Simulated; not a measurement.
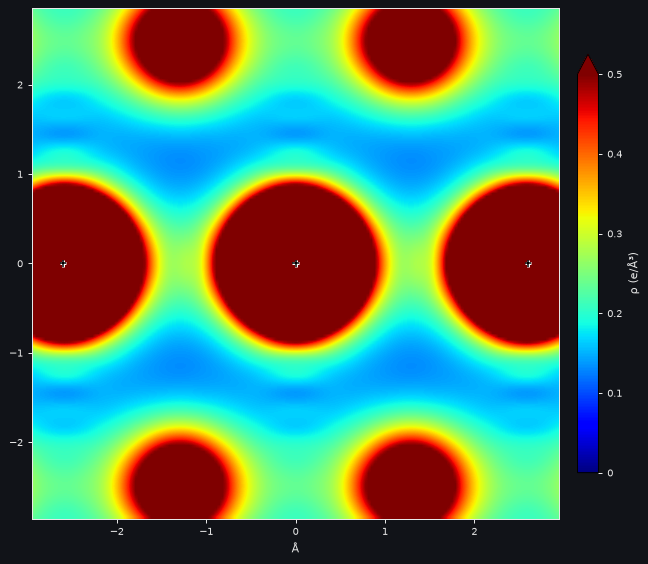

The valence pseudo-density on a plane through atoms (crosses mark nuclei in the plane).

The calculation used DFT PBEsol, scalar-relativistic, plane waves, PAW.

Candidates:
A. MoS2, a = 3.14 Å, b = 3.14 Å, c = 18.86 Å, α = 90.00°, β = 90.00°, γ = 120.00°. Space group R3m; a cell that goes back to a database of computed crystals (as listed there, or changed since), not necessarily the ambient phase; computed without spin polarisation.
B. Zn, a = 2.60 Å, b = 2.60 Å, c = 5.01 Å, α = 90.00°, β = 90.00°, γ = 120.00°. Space group P6₃/mmc; changed on purpose from its base cell (volume × 1.03, shape and atoms relaxed).
C. SnO, a = 3.81 Å, b = 3.81 Å, c = 4.75 Å, α = 90.00°, β = 90.00°, γ = 90.00°. Space group P4/nmm; a cell that goes back to a database of computed crystals (as listed there, or changed since), not necessarily the ambient phase.

Q: Which candidate gave the map?

A: Candidate B: Zn on the (100) plane of the conventional cell, which holds Zn. Zn–Zn (2.60 Å): the density is about 0.27 e/Å³ at the midpoint.

Wall time of the runs: PBEsol fixed-volume relaxation (2 atoms), 38 s on one thread of Intel Xeon Platinum 8259CL (Skylake/Cascade Lake); PBEsol cell relaxation (2 runs, 3 to 4 atoms), 91 s to 3.3 min each on one thread of Arm Neoverse V2. This isn't a like-for-like benchmark. The hosts were shared, and the program was a development build.
